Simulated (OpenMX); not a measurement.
```
Sb Al
1.0
     4.33174   -2.50093    3.53685
     0.00000    5.00186    3.53685
    -4.33174   -2.50093    3.53685
Sb Al
4 4
Cartesian
  -2.1659 1.2505 3.5368
  0.0000 -2.5009 3.5368
  0.0000 0.0000 0.0000
  2.1659 1.2505 3.5368
  -2.1659 -1.2505 4.4211
  0.0000 0.0000 7.9579
  0.0000 2.5009 4.4211
  2.1659 -1.2505 4.4211
```

Space group F-43m.

Computed with OpenMX Kohn-Sham DFT of a periodic cell, LDA, OpenMX 2013 LDA set in OpenMX.

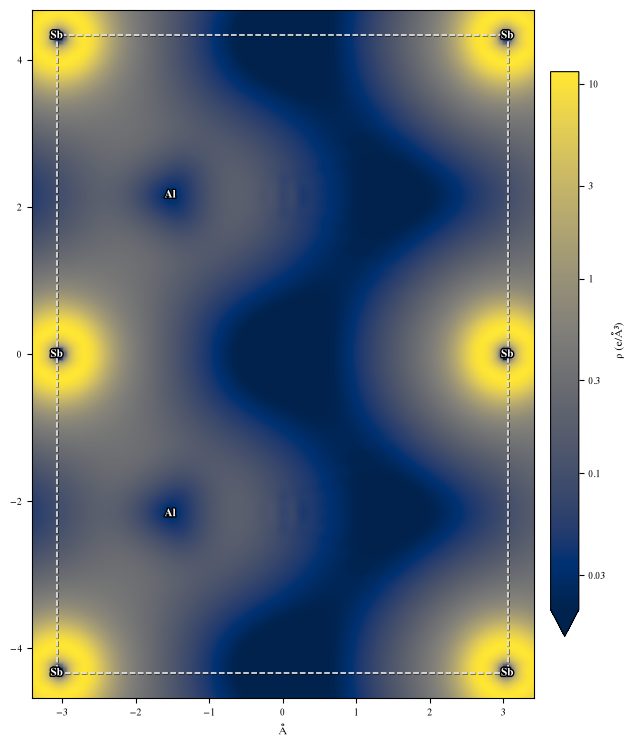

AlSb. Valence electron density on the (110) plane of the conventional cell.

Read the bonding off the picture.

Atoms in the plane: Sb and Al. Al–Sb (2.65 Å): ρ at the midpoint is about 0.39 e/Å³. Between the atoms the lowest density in this plane is 0.01 e/Å³.

The OpenMX run behind this (2 atoms in its input) took 75 s of wall time on one thread of Arm Neoverse V2. The host was shared, so the time is rough.
